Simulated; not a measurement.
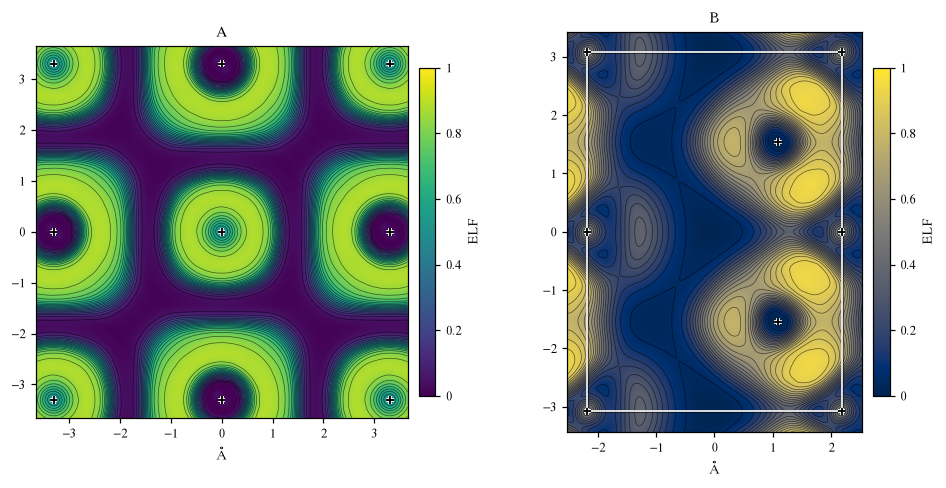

The electron localisation function of 2 systems, each on a plane through atoms (crosses mark nuclei in the plane).

These are results of DFT, LC-wPBE, plane waves, PAW, not measurements.

System 1: KBr, the (100) plane of the conventional cell. Space group Fm-3m; started from the rocksalt prototype, which need not be the ambient phase.

```yaml
crystal:
  lattice:
    - [6.60450, 0.00000, 0.00000]
    - [0.00000, 6.60450, 0.00000]
    - [0.00000, 0.00000, 6.60450]
  atoms:
    - { symbol: K, position: [0.00000, 0.00000, 0.00000] }
    - { symbol: K, position: [0.50000, 0.50000, 0.00000] }
    - { symbol: K, position: [0.50000, 0.00000, 0.50000] }
    - { symbol: K, position: [0.00000, 0.50000, 0.50000] }
    - { symbol: Br, position: [0.50000, 0.00000, 0.00000] }
    - { symbol: Br, position: [0.00000, 0.50000, 0.00000] }
    - { symbol: Br, position: [0.00000, 0.00000, 0.50000] }
    - { symbol: Br, position: [0.50000, 0.50000, 0.50000] }
```

System 2: SiC, the (110) plane of the conventional cell. Space group F-43m; a cell that goes back to a database of computed crystals (as listed there, or changed since), not necessarily the ambient phase; started from the database structure prototype, which need not be the ambient phase; computed pressure about −6 GPa in this cell.

```
CELL_PARAMETERS angstrom
4.35610 0.00000 0.00000
0.00000 0.00000 -4.35610
0.00000 4.35610 0.00000
ATOMIC_POSITIONS crystal
Si 0.25000 0.75000 0.25000
Si 0.75000 0.75000 0.75000
Si 0.75000 0.25000 0.25000
Si 0.25000 0.25000 0.75000
C 0.50000 0.50000 0.00000
C 0.00000 0.50000 0.50000
C 0.00000 0.00000 0.00000
C 0.50000 0.00000 0.50000
```

Q: Which map belongs to which system?

A: Panel A is system 1, KBr: the plane holds K and Br. K–Br (3.30 Å): the ELF is about 0.10 at the midpoint; a largely ionic contact. Panel B is system 2, SiC: the plane holds Si and C. Si–C (1.89 Å): the ELF peaks at about 0.95 between the atoms; a shared electron pair.

Cost: of two timed runs behind this (LC-wPBE single point; inputs of 2 atoms), the shorter took 5.8 s of wall time and the longer 13 s, on 2 to 4 threads of Arm Neoverse V2. Launch command of the longer: `dft run input.yaml --threads 2 --pin off --max-ram 2211MiB --backend cpu --events-out ev --progress --plain --runs-dir out`. The hosts were shared, and the program was a development build.
